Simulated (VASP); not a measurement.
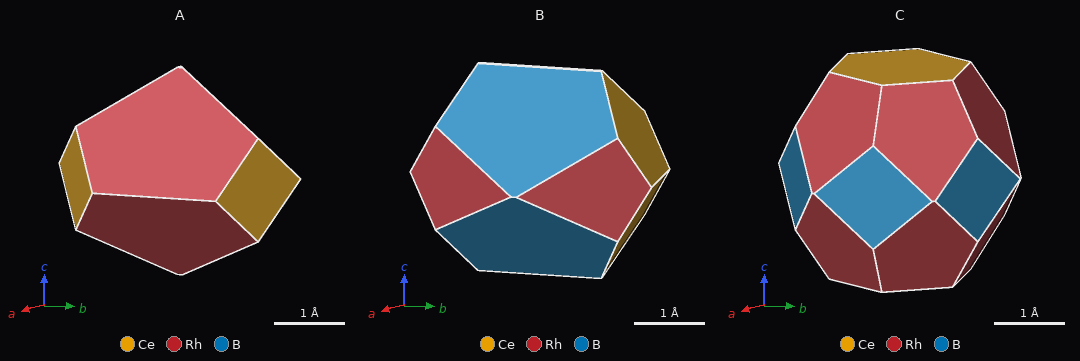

Computed Voronoi cells of the 3 sites of this structure, drawn to one scale and in one orientation; each face has the colour of the neighbour behind it.

CeB2Rh3, space group P6/mmm (No. 191), a = 5.403 Å, b = 5.403 Å, c = 3.074 Å, α = 90.00°, β = 90.00°, γ = 120.00°

| site | Wyckoff | x | y | z |
| --- | --- | --- | --- | --- |
| Ce | 1a | 0.0000 | 0.0000 | 0.0000 |
| Rh | 3g | 0.0000 | 0.5000 | 0.5000 |
| B | 2c | 0.6667 | 0.3333 | 0.0000 |

Origin: the geometry relaxed with VASP Kohn-Sham DFT of a periodic cell, PBEsol with rVV10, VASP PAW PBE potentials, recommended (VASP 6.6.1).

Question: Which cell belongs to which site?

Answer: A is B (9 faces above 1 % of the solid angle, 10.7 Å³, mostly facing Rh); B is Rh (12 faces above 1 % of the solid angle, 12.5 Å³, facing B 59 %, Ce 21 %, Rh 21 %); C is Ce (20 faces above 1 % of the solid angle, 18.7 Å³, mostly facing Rh).

Cost: the VASP run behind this (6 atoms in its input) took 46 min of wall time on one MPI rank of Intel Xeon Platinum 8375C (Ice Lake). Command: `mpirun -np 1 vasp_std > vasp.out`. The host was shared with other jobs, which can slow a run.
